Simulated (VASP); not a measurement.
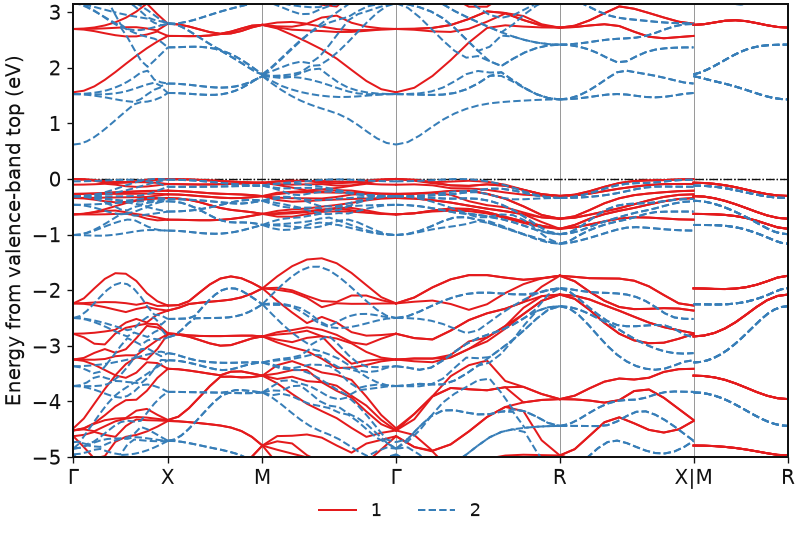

Band structures of pyrite-type FeS$_{2}$, space group Pa-3 (No. 205), 12 atoms in the cell (cubic a = 5.418 Å), by two methods on the same cell. Each is counted from its own valence-band top.

> Which curve is which? The methods: TB-mBJ, PBE.

1 is TB-mBJ; 2 is PBE. TB-mBJ gives a gap of 1.56 eV along the path and PBE gives a gap of 0.62 eV along the path.

Settings. TB-mBJ: VASP PAW PBE potentials, release 64 (Fe, S), no spin polarisation, no spin-orbit coupling, 6×6×6 k mesh, 420 eV cutoff, Gaussian smearing of 0.02 eV (VASP 6.6.1). PBE: VASP PAW PBE potentials, release 64 (Fe, S), no spin polarisation, no spin-orbit coupling, 6×6×6 k mesh, 420 eV cutoff, Gaussian smearing of 0.02 eV (VASP 6.6.1).

LDA, GGA and most meta-GGA functionals understate gaps. TB-mBJ: the PAW data sets were made with another functional. TB-mBJ: this is a model potential built to give gaps, with no total energy.

Wall time of the runs with 12 atoms in the input: PBE band structure, 2.9 min; TB-mBJ band structure, 6.6 min. They ran on one MPI rank of Intel Xeon 6975P-C (Granite Rapids). Launch command: `mpirun -np 1 vasp_std > vasp.out`. This isn't a like-for-like benchmark. The hosts were shared with other jobs.
